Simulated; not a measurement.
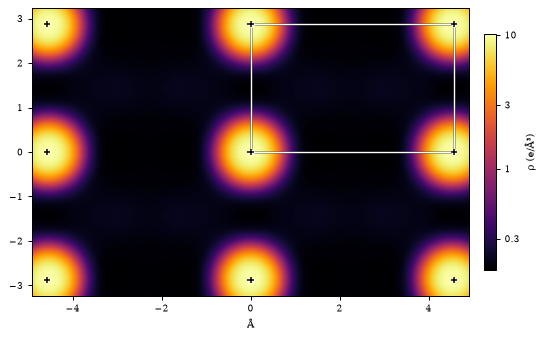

The valence pseudo-density on a plane through atoms (crosses mark nuclei in the plane).

Method: DFT r2SCAN, scalar-relativistic, plane waves, PAW.

Candidates:
A. Ru, a = 4.27 Å, b = 5.40 Å, c = 5.40 Å, α = 120.00°, β = 90.00°, γ = 90.00°. Space group P6₃/mmc; a cell that goes back to a database of computed crystals (as listed there, or changed since), not necessarily the ambient phase; computed without spin polarisation.
B. Ti, a = 4.57 Å, b = 4.57 Å, c = 2.88 Å, α = 90.00°, β = 90.00°, γ = 120.00°. Space group P6/mmm; a structure from a database of computed crystals, not necessarily the ambient phase; changed on purpose from its base cell (strain along c alone, the other axes held, atoms relaxed: +2.0 %); computed pressure about −2 GPa in this cell; computed without spin polarisation.

**Which candidate gave the map?**

Candidate B: Ti on the (100) plane of the conventional cell, which holds Ti. Ti–Ti (2.88 Å): ρ at the midpoint is about 0.18 e/Å³.

Wall time of the runs: r2SCAN single point (3 atoms), 26 s; r2SCAN cell relaxation (8 atoms), 64 s. They ran on one thread of Intel Xeon Platinum 8488C (Sapphire Rapids). Each time covers all that its run computed. The hosts were shared, so the times are rough. The program was a development build.
